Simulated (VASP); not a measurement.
## Molecular dynamics of MgO2 (part 5 of 7)

Continued. System: MgO2 (18 atoms in the cell). Method: Kohn-Sham DFT of a periodic cell, PBEsol, VASP PAW PBE potentials, recommended, no spin polarisation (VASP 6.6.1); cutoff 520 eV, 2×2×2 k-mesh, fermi-dirac of 0.1034 eV. The structure derives from a Materials Project entry. It belongs to a series of runs on one base structure; here: dynamics (NVT, Langevin thermostat) at 1200 K, volume × 1.04.

Geometry of the input (Å; fractional positions):
```
-3.2518  3.7548  3.5400
-3.2518  -3.7548  -3.5400
1.6259  -4.6935  3.5400
Mg 0.1667  0.5000  0.3333
Mg 0.5000  0.5000  -0.0000
Mg 0.8333  0.5000  0.6667
Mg 0.0000  0.0000  0.0000
Mg 0.3333  -0.0000  0.6667
Mg 0.6667  0.0000  0.3333
O  0.6669  0.2856  0.9050
O  0.0003  0.2856  0.5717
O  0.3336  0.2856  0.2384
O  0.5003  0.7856  0.5717
O  0.8336  0.7856  0.2384
O  0.1669  0.7856  0.9050
O  0.8331  0.2144  0.0950
O  0.1664  0.2144  0.7616
O  0.4997  0.2144  0.4283
O  0.6664  0.7144  0.7616
O  0.9997  0.7144  0.4283
O  0.3331  0.7144  0.0950
```

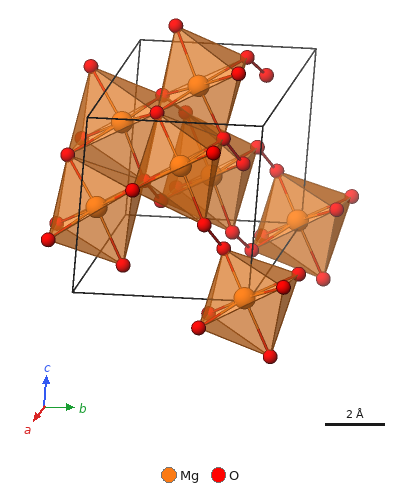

**Figure 1.** The geometry at step 8 of the log (polyhedral view of the cell of the calculation, seen at an oblique angle; polyhedra are completed across the faces of the cell).

CONTCAR, continued
```
 -0.33745764E-02 -0.70538563E-02  0.43441467E-02
  0.13254258E-01  0.59143216E-02  0.24234167E-03
 -0.84093834E-02 -0.16733243E-02  0.46332087E-02
 -0.46503805E-02  0.26895255E-02 -0.21167327E-02
 -0.15437757E-02  0.10623673E-01  0.27392315E-02
 -0.20713511E-02 -0.12823285E-01 -0.86715224E-02
 -0.32877360E-02  0.19691385E-02 -0.15362647E-01
 -0.40418096E-02  0.12973836E-01 -0.94970637E-02
 -0.76364882E-02 -0.13150454E-01 -0.98848402E-02
  0.84711573E-02 -0.78818628E-02  0.58975134E-02
 -0.29747664E-02 -0.18534319E-03  0.44796421E-02
  0.14020765E-01 -0.24249339E-02  0.48867676E-02
 -0.14069033E-01 -0.75233402E-02  0.67338269E-02
 -0.16948030E-01  0.11554420E-02 -0.16834690E-02
  0.66751582E-02 -0.30155863E-02  0.33515992E-02
  0.17378339E-02  0.31433048E-02 -0.35353533E-02
 -0.51304482E-02 -0.34814472E-03  0.10969811E-01
 -0.40794632E-02 -0.57490382E-02 -0.92014440E-02

           1
   2.00000000000000
  0.10000000E+01  0.00000000E+00  0.00000000E+00  0.00000000E+00
  0.20872013E+00  0.57277549E+00  0.36390459E+00
  0.53906416E+00  0.55600365E+00  0.98188750E+00
  0.86902887E+00  0.53395042E+00  0.65652253E+00
  0.99010286E+00  0.46491852E-01  0.83151046E-02
  0.35559638E+00  0.45669088E-01  0.72696645E+00
  0.71847669E+00  0.39569395E-01  0.36791602E+00
  0.67940389E+00  0.32182890E+00  0.88758581E+00
  0.41529839E-01  0.32649489E+00  0.55484956E+00
  0.32956971E+00  0.31953143E+00  0.21422281E+00
  0.51147054E+00  0.81897217E+00  0.60866214E+00
  0.83887157E+00  0.81285180E+00  0.22239987E+00
  0.19315873E+00  0.79101676E+00  0.93626631E+00
  0.80508980E+00  0.24161330E+00  0.10425772E+00
  0.18009821E+00  0.27011877E+00  0.77352243E+00
  0.51627002E+00  0.25166640E+00  0.42721307E+00
  0.67601644E+00  0.72475600E+00  0.74096038E+00
  0.20888857E-01  0.76103775E+00  0.42924109E+00
  0.34823858E+00  0.73490821E+00  0.11814054E+00
  0.00000000E+00  0.00000000E+00  0.00000000E+00
  0.00000000E+00  0.00000000E+00  0.00000000E+00
  0.00000000E+00  0.00000000E+00  0.00000000E+00
  0.00000000E+00  0.00000000E+00  0.00000000E+00
  0.00000000E+00  0.00000000E+00  0.00000000E+00
  0.00000000E+00  0.00000000E+00  0.00000000E+00
  0.00000000E+00  0.00000000E+00  0.00000000E+00
  0.00000000E+00  0.00000000E+00  0.00000000E+00
  0.00000000E+00  0.00000000E+00  0.00000000E+00
  0.00000000E+00  0.00000000E+00  0.00000000E+00
  0.00000000E+00  0.00000000E+00  0.00000000E+00
  0.00000000E+00  0.00000000E+00  0.00000000E+00
  0.00000000E+00  0.00000000E+00  0.00000000E+00
  0.00000000E+00  0.00000000E+00  0.00000000E+00
  0.00000000E+00  0.00000000E+00  0.00000000E+00
  0.00000000E+00  0.00000000E+00  0.00000000E+00
  0.00000000E+00  0.00000000E+00  0.00000000E+00
  0.00000000E+00  0.00000000E+00  0.00000000E+00
  0.00000000E+00  0.00000000E+00  0.00000000E+00
  0.00000000E+00  0.00000000E+00  0.00000000E+00
  0.00000000E+00  0.00000000E+00  0.00000000E+00
  0.00000000E+00  0.00000000E+00  0.00000000E+00
  0.00000000E+00  0.00000000E+00  0.00000000E+00
  0.00000000E+00  0.00000000E+00  0.00000000E+00
  0.00000000E+00  0.00000000E+00  0.00000000E+00
  0.00000000E+00  0.00000000E+00  0.00000000E+00
  0.00000000E+00  0.00000000E+00  0.00000000E+00
  0.00000000E+00  0.00000000E+00  0.00000000E+00
  0.00000000E+00  0.00000000E+00  0.00000000E+00
  0.00000000E+00  0.00000000E+00  0.00000000E+00
  0.00000000E+00  0.00000000E+00  0.00000000E+00
  0.00000000E+00  0.00000000E+00  0.00000000E+00
  0.00000000E+00  0.00000000E+00  0.00000000E+00
  0.00000000E+00  0.00000000E+00  0.00000000E+00
  0.00000000E+00  0.00000000E+00  0.00000000E+00
  0.00000000E+00  0.00000000E+00  0.00000000E+00
```

Trajectory as extended XYZ (Å, eV, eV/Å), 25 of the 40 frames kept, from step=0 to step=39
```
18
Lattice="-3.2518 3.7548 3.5400 -3.2518 -3.7548 -3.5400 1.6259 -4.6935 3.5400" Properties=species:S:1:pos:R:3:forces:R:3 step=0 energy=-102.92220 temperature=1100.8
Mg   -1.6259   -2.8161    0.0000    0.0000   0.0000   0.0000
Mg   -3.2518    0.0000    0.0000    0.0000   0.0000   0.0000
Mg   -3.2518   -1.8774    3.5400    0.0000   0.0000   0.0000
Mg    0.0000    0.0000    0.0000    0.0000   0.0000   0.0000
Mg    0.0000   -1.8774    3.5400    0.0000   0.0000   0.0000
Mg   -1.6259    0.9387    3.5400    0.0000   0.0000   0.0000
O    -1.6259   -2.8161    4.5537   -0.0001   0.0019   0.3039
O     0.0000   -3.7548    1.0137   -0.0001   0.0019   0.3039
O    -1.6259   -0.9387    1.0137    0.0000   0.0019   0.3039
O    -3.2518   -3.7548    1.0137   -0.0001   0.0019   0.3039
O    -4.8776   -0.9387    1.0137   -0.0001   0.0019   0.3039
O    -1.6259   -6.5709    1.0137   -0.0001   0.0019   0.3039
O    -3.2518    1.8774    2.5263    0.0001  -0.0019  -0.3039
O     0.0000   -3.7548    2.5263    0.0001  -0.0019  -0.3039
O    -1.6259   -0.9387    2.5263    0.0001  -0.0019  -0.3039
O    -3.2518   -3.7548    2.5263    0.0001  -0.0019  -0.3039
O    -4.8776   -0.9387    2.5263    0.0001  -0.0019  -0.3039
O    -3.2518   -1.8774   -1.0137    0.0001  -0.0019  -0.3039
18
Lattice="-3.2518 3.7548 3.5400 -3.2518 -3.7548 -3.5400 1.6259 -4.6935 3.5400" Properties=species:S:1:pos:R:3:forces:R:3 step=2 energy=-102.76990 temperature=1019.9
Mg   -1.6198   -2.8208   -0.0242   -0.0364  -0.0248   0.2636
Mg   -1.6072   -4.6690    3.5353   -0.0297  -0.3964   0.0233
Mg   -3.2548   -1.8944    3.5275   -0.1402   0.2135   0.1145
Mg   -6.4568    0.0102    0.0283   -0.5826   0.0628  -0.1148
Mg   -0.0474   -1.8940    3.5779    0.4366   0.2793  -0.1527
Mg   -1.6330    0.9391    3.5486   -0.0664  -0.0458   0.0736
O    -1.6424   -2.8290    4.5197    0.0499   0.0338   1.2090
O    -0.0272   -3.8004    1.0740    0.1645   0.2060  -0.5733
O    -1.6256   -0.9661    1.0394   -0.0345   0.1892   0.0593
O    -3.2685   -3.7077    1.0708   -0.0146  -0.2527  -0.5960
O    -4.9406   -0.9182    1.0002    0.5738  -0.1800   0.5852
O    -1.5860   -6.5628    1.0166   -0.3525  -0.0445   0.3782
O    -3.2734    1.8821    2.5306    0.2298  -0.0059  -0.7912
O     0.0230   -3.7563    2.5542   -0.0680  -0.0246   0.1724
O    -1.6673   -0.9617    2.5420    0.2347   0.1528  -0.1353
O    -3.2516   -3.7343    2.5500    0.0861  -0.1363   0.0578
O    -4.8770   -0.9186    2.5192   -0.2205  -0.1599  -0.3002
O    -3.2144   -1.8906   -1.0093   -0.2342   0.1335  -0.2736
18
Lattice="-3.2518 3.7548 3.5400 -3.2518 -3.7548 -3.5400 1.6259 -4.6935 3.5400" Properties=species:S:1:pos:R:3:forces:R:3 step=3 energy=-102.57294 temperature=966.2
Mg   -1.6136   -2.8130   -0.0346   -0.0940  -0.1000   0.3585
Mg   -1.6022   -4.6455    3.5370    0.0187  -0.6884  -0.0317
Mg   -3.2544   -1.8995    3.5150   -0.2934   0.3093   0.2105
Mg   -6.4346    0.0056    0.0399   -0.9109   0.2527  -0.2355
Mg   -0.0731   -1.9021    3.5975    0.7511   0.4017  -0.2657
Mg   -1.6436    0.9347    3.5464    0.0216  -0.0331   0.1334
O    -1.6489   -2.8265    4.4961    0.0521   0.0269   1.6743
O    -0.0366   -3.8300    1.1030    0.1846   0.3394  -1.0803
O    -1.6260   -0.9773    1.0453   -0.0510   0.2674  -0.0040
O    -3.2779   -3.6834    1.0854    0.0184  -0.3748  -0.4997
O    -4.9672   -0.9097    0.9903    0.9187  -0.3635   0.9872
O    -1.5631   -6.5696    1.0159   -0.5367  -0.0067   0.4590
O    -3.2683    1.8874    2.5252    0.2488  -0.0428  -0.9522
O     0.0361   -3.7581    2.5647   -0.0479  -0.0281   0.4850
O    -1.6798   -0.9821    2.5435    0.3108   0.2901  -0.0820
O    -3.2376   -3.7242    2.5718    0.0051  -0.2085  -0.3193
O    -1.6342   -4.6679   -1.0160   -0.2512  -0.1722  -0.5305
O    -3.1953   -1.8848   -1.0074   -0.3449   0.1318  -0.3032
18
Lattice="-3.2518 3.7548 3.5400 -3.2518 -3.7548 -3.5400 1.6259 -4.6935 3.5400" Properties=species:S:1:pos:R:3:forces:R:3 step=5 energy=-102.08313 temperature=967.3
Mg   -1.6205   -2.8116   -0.0589   -0.1121  -0.1181   0.4681
Mg   -1.6037   -4.5983    3.5508    0.1991  -1.2854  -0.2097
Mg   -3.2498   -1.9343    3.4952   -0.5641   0.7943   0.3735
Mg   -6.4065    0.0029    0.0841   -1.5848   0.5442  -0.6943
Mg   -0.1218   -1.9354    3.6259    1.3541   0.8299  -0.5071
Mg   -1.6711    0.9170    3.5519    0.1300   0.1341   0.2182
O    -1.6558   -2.8215    4.4729   -0.0869  -0.0650   2.0341
O    -0.0286   -3.8661    1.1482    0.0403   0.4473  -1.9671
O    -1.6108   -0.9686    1.0647   -0.1757   0.2404   0.0079
O    -3.3199   -3.6385    1.1156    0.2653  -0.5669  -0.4299
O    -4.9903   -0.8779    0.9742    1.5763  -0.8628   1.5238
O    -1.5396   -6.5773    0.9899   -0.7734   0.1319   0.7430
O    -3.2526    1.8760    2.4904    0.1383   0.0196  -0.5849
O     0.0485   -3.7425    2.5791    0.0112  -0.1269   1.0857
O    -1.7071   -0.9828    2.5687    0.5252   0.3261  -0.3326
O    -3.2190   -3.7153    2.6073   -0.1803  -0.3940  -0.9171
O    -1.6336   -4.6817   -1.0200   -0.3561  -0.0212  -0.6623
O    -3.1728   -1.8489   -1.0326   -0.4081  -0.0290  -0.1371
18
Lattice="-3.2518 3.7548 3.5400 -3.2518 -3.7548 -3.5400 1.6259 -4.6935 3.5400" Properties=species:S:1:pos:R:3:forces:R:3 step=6 energy=-101.81299 temperature=847.1
Mg   -1.6359   -2.8131   -0.0723   -0.0570  -0.0849   0.4945
Mg   -1.6072   -4.5789    3.5579    0.3068  -1.5265  -0.2968
Mg   -3.2513   -1.9447    3.4903   -0.7085   1.0570   0.4346
Mg   -6.3987    0.0012    0.1155   -1.8815   0.7022  -0.9691
Mg   -0.1448   -1.9530    3.6378    1.4998   1.0242  -0.5673
Mg   -1.6764    0.9127    3.5522    0.0787   0.2007   0.2487
O    -1.6798   -2.8221    4.4700    0.0244  -0.0747   2.1006
O    -0.0194   -3.8864    1.1612   -0.0330   0.5591  -2.0315
O    -1.6154   -0.9630    1.0647   -0.1829   0.2348   0.3066
O    -3.3385   -3.6172    1.1184    0.4294  -0.6718  -0.0707
O    -4.9856   -0.8596    0.9681    1.8146  -1.0924   1.7079
O    -1.5364   -6.5742    0.9832   -0.8928   0.1423   0.4929
O    -3.2447    1.8607    2.4757    0.0170   0.1140  -0.3598
O     0.0542   -3.7231    2.5866    0.0172  -0.2764   1.0992
O    -1.7257   -0.9705    2.5880    0.6692   0.2772  -0.7335
O    -3.2072   -3.7045    2.6283   -0.3390  -0.5322  -1.5167
O    -4.8796   -0.9270    2.5158   -0.4158   0.0217  -0.6813
O    -3.1769   -1.8316   -1.0602   -0.3471  -0.0825   0.3468
18
Lattice="-3.2518 3.7548 3.5400 -3.2518 -3.7548 -3.5400 1.6259 -4.6935 3.5400" Properties=species:S:1:pos:R:3:forces:R:3 step=8 energy=-101.43260 temperature=865.3
Mg   -1.6649   -2.8196   -0.0934    0.0224  -0.0053   0.4974
Mg   -1.6214   -4.5512    3.5673    0.4135  -1.9761  -0.4356
Mg   -3.2428   -1.9535    3.5069   -1.0671   1.3363   0.2654
Mg   -6.4026    0.0009    0.1294   -1.8617   0.6678  -1.0413
Mg   -0.1755   -1.9952    3.6503    1.6103   1.3038  -0.5761
Mg   -1.6703    0.8823    3.5765   -0.2230   0.5974   0.1796
O    -1.7320   -2.8339    4.4737    0.3122   0.0568   1.3137
O    -0.0292   -3.8926    1.1579   -0.0512   0.6653  -1.5286
O    -1.6388   -0.9384    1.0772   -0.1562   0.1887   0.5924
O    -3.3783   -3.6001    1.1470    0.6960  -0.8137  -0.2694
O    -4.9846   -0.8527    0.9686    1.7781  -1.1532   1.1177
O    -1.5137   -6.5743    0.9751   -1.1405   0.1619   0.2887
O    -3.2647    1.8223    2.4123    0.1152   0.2343   1.0178
O     0.0798   -3.7130    2.5967   -0.0986  -0.4462   0.6515
O    -1.7525   -0.9400    2.6300    0.9226   0.0350  -1.3142
O    -3.2012   -3.6961    2.6426   -0.4847  -0.5610  -1.5914
O    -4.8708   -0.9155    2.4783   -0.4561  -0.0553   0.0064
O    -3.1702   -1.7861   -1.0864   -0.3429  -0.2245   0.8149
18
Lattice="-3.2518 3.7548 3.5400 -3.2518 -3.7548 -3.5400 1.6259 -4.6935 3.5400" Properties=species:S:1:pos:R:3:forces:R:3 step=10 energy=-101.12444 temperature=646.1
Mg   -1.6972   -2.8403   -0.1233    0.2154   0.1563   0.5697
Mg   -1.6414   -4.5347    3.5605    0.5459  -2.2958  -0.4866
Mg   -3.2690   -1.9388    3.5225   -0.9260   1.0383  -0.0426
Mg   -3.1697   -3.7703   -3.4004   -1.4758   0.4913  -0.9600
Mg   -0.1915   -2.0244    3.6505    1.3216   1.3136  -0.4278
Mg   -1.6686    0.8445    3.5933   -0.3404   1.0367   0.2384
O    -1.7925   -2.8620    4.4845    0.5359   0.4805  -0.2463
O    -0.0303   -3.8864    1.1555   -0.1077   0.6304  -1.5106
O    -1.6625   -0.9138    1.1035   -0.0273   0.1424   0.3837
O    -3.3897   -3.5833    1.1858    0.6236  -0.8464  -1.4735
O    -4.9542   -0.8500    0.9759    1.2201  -0.9769  -0.4664
O    -1.5178   -6.5836    0.9643   -1.2693   0.1845   0.1630
O    -3.2893    1.8008    2.3613    0.3036   0.2164   2.7944
O     0.0999   -3.7054    2.5918   -0.1947  -0.5247   0.7063
O    -1.7603   -0.9109    2.6538    0.8559  -0.3925  -1.3589
O    -3.2018   -3.7173    2.6256   -0.4937  -0.1958  -0.4521
O    -4.8788   -0.8969    2.4242   -0.3087  -0.2291   1.5360
O    -3.1453   -1.7699   -1.1053   -0.4791  -0.2154   1.0326
18
Lattice="-3.2518 3.7548 3.5400 -3.2518 -3.7548 -3.5400 1.6259 -4.6935 3.5400" Properties=species:S:1:pos:R:3:forces:R:3 step=11 energy=-100.91126 temperature=771.7
Mg   -1.7071   -2.8584   -0.1330    0.2715   0.2922   0.5801
Mg   -1.6513   -4.5386    3.5636    0.5556  -2.3083  -0.5305
Mg   -3.2763   -1.9284    3.5360   -0.8538   0.9055  -0.2021
Mg   -3.1742   -3.7771   -3.3954   -1.3827   0.4726  -0.9642
Mg   -0.1973   -2.0397    3.6411    1.1917   1.3356  -0.3106
Mg   -1.6705    0.8263    3.5940   -0.3089   1.2519   0.3267
O    -1.8180   -2.8730    4.4866    0.6043   0.5507  -0.8608
O    -0.0227   -3.8956    1.1542   -0.1741   0.6716  -1.6059
O    -1.6741   -0.8990    1.1252    0.0618   0.1117   0.0507
O    -3.3946   -3.5830    1.2043    0.5670  -0.7961  -2.0485
O    -4.9436   -0.8582    0.9716    1.0178  -0.9287  -1.2272
O    -1.5198   -6.5801    0.9553   -1.3419   0.1444   0.3214
O    -3.2813    1.7968    2.3424    0.3469   0.2077   3.4792
O     0.1058   -3.7006    2.5838   -0.2186  -0.6067   0.8423
O    -1.7579   -0.8985    2.6576    0.7680  -0.6278  -1.1761
O    -3.2110   -3.7241    2.6250   -0.3965  -0.0957   0.0417
O    -4.8854   -0.8823    2.3950   -0.2293  -0.3427   2.3562
O    -3.1350   -1.7627   -1.1085   -0.4897  -0.2290   0.9256
18
Lattice="-3.2518 3.7548 3.5400 -3.2518 -3.7548 -3.5400 1.6259 -4.6935 3.5400" Properties=species:S:1:pos:R:3:forces:R:3 step=13 energy=-100.45816 temperature=1038.5
Mg   -1.7321   -2.8985   -0.1485    0.3802   0.4882   0.6352
Mg   -1.6736   -4.5491    3.6014    0.4621  -2.4035  -0.8827
Mg   -3.2831   -1.9013    3.5822   -0.8673   0.3680  -0.6459
Mg   -3.2130   -3.8113   -3.3862   -0.8419   0.5055  -0.9275
Mg   -0.2052   -2.0561    3.6293    0.9972   1.2126  -0.1869
Mg   -1.6753    0.7765    3.5851   -0.2770   1.9105   0.6307
O    -1.8623   -2.8965    4.4949    0.7182   0.7833  -1.4286
O    -0.0144   -3.9227    1.1445   -0.2576   0.8443  -1.6184
O    -1.7161   -0.8660    1.1683    0.2846   0.0567  -0.9064
O    -3.4059   -3.5662    1.2140    0.5638  -0.7440  -2.9800
O    -4.9093   -0.8856    0.9539    0.4016  -0.7660  -2.2333
O    -1.5268   -6.5690    0.9376   -1.4711  -0.0834   0.4966
O    -3.2748    1.8017    2.3300    0.5000   0.1801   4.1087
O     0.1177   -3.7054    2.5616   -0.3233  -0.5522   1.1974
O    -1.7839   -0.8764    2.6505    0.7391  -1.1783  -0.5342
O    -3.2384   -3.7537    2.6010   -0.1394   0.0612   1.2236
O    -4.8938   -0.8565    2.3517   -0.1994  -0.5167   3.2974
O    -3.0900   -1.7624   -1.1183   -0.6732  -0.1617   0.7576
18
Lattice="-3.2518 3.7548 3.5400 -3.2518 -3.7548 -3.5400 1.6259 -4.6935 3.5400" Properties=species:S:1:pos:R:3:forces:R:3 step=15 energy=-100.22801 temperature=1065.2
Mg   -1.7584   -2.9462   -0.1432    0.4211   0.7487   0.6035
Mg   -1.6766   -4.5664    3.6367    0.4449  -2.7009  -1.3198
Mg   -3.3175   -1.8755    3.6184   -0.3777  -0.1231  -1.0580
Mg   -0.0080   -0.0818    0.1707   -0.2352   0.4316  -0.8864
Mg   -0.1972   -2.0611    3.6412    0.7757   1.1310  -0.1575
Mg   -1.6904    0.7277    3.5690   -0.1893   2.8748   1.1491
O    -1.8830   -2.9317    4.4691    0.6971   1.4381  -0.4777
O    -0.0068   -3.9440    1.1314   -0.2346   1.1972  -0.6125
O    -1.7615   -0.8556    1.1895    0.5792   0.0379  -2.0380
O    -3.4044   -3.5494    1.1909    0.7477  -1.0229  -1.8616
O    -4.8640   -0.9343    0.9133   -0.3000  -0.5245  -1.0386
O    -1.5381   -6.5409    0.9332   -1.6772  -0.4697   0.6810
O    -3.2795    1.8045    2.3256    0.4249   0.1307   3.3534
O     0.1412   -3.7136    2.5751   -0.5387  -0.6115   0.4099
O    -1.8329   -0.8299    2.6201    0.5809  -2.1217   0.2903
O    -3.2633   -3.7850    2.6113   -0.1538   0.3038   0.2101
O    -4.9258   -0.8717    2.3467   -0.2475  -0.6276   2.0915
O    -3.0708   -1.7733   -1.1209   -0.7231  -0.0894   0.6683
18
Lattice="-3.2518 3.7548 3.5400 -3.2518 -3.7548 -3.5400 1.6259 -4.6935 3.5400" Properties=species:S:1:pos:R:3:forces:R:3 step=16 energy=-100.09081 temperature=1002.7
Mg   -1.7697   -2.9773   -0.1389    0.4125   1.0769   0.6178
Mg   -3.2959    0.1140    0.1081    0.4132  -2.6783  -1.4446
Mg   -3.3377   -1.8668    3.6221   -0.1164  -0.3296  -1.1636
Mg   -0.0235   -0.0897    0.1729    0.0501   0.3169  -0.8502
Mg   -0.1912   -2.0690    3.6315    0.6450   1.1640  -0.0305
Mg   -1.6986    0.7038    3.5684   -0.1177   3.2757   1.3512
O    -1.8944   -2.9432    4.4564    0.7279   1.6437   0.0056
O     0.0051   -3.9510    1.1229   -0.2574   1.3412   0.0231
O    -1.7731   -0.8539    1.1833    0.7157  -0.0091  -2.4281
O    -3.4049   -3.5388    1.1840    0.8289  -1.1631  -1.3598
O    -4.8318   -0.9662    0.8937   -0.7209  -0.3519  -0.0324
O    -1.5435   -6.5318    0.9345   -1.7402  -0.5919   0.9024
O    -3.2841    1.8145    2.3280    0.3549   0.0632   2.8366
O     0.1539   -3.7172    2.5915   -0.6403  -0.7247  -0.2579
O    -1.8533   -0.8091    2.5949    0.4854  -2.4706   0.6481
O    -3.2768   -3.8009    2.6204   -0.1183   0.4033  -0.2596
O    -4.9368   -0.8796    2.3633   -0.2256  -0.8310   0.9761
O    -3.0702   -1.7725   -1.1131   -0.6966  -0.1349   0.4767
```

The PBEsol dynamics run behind this (18 atoms in its input) needed 23 min on one MPI rank of Intel Xeon 6975P-C (Granite Rapids). Launch command: `mpirun -np 1 vasp_std > vasp.out`. The host was shared, so the time is rough.
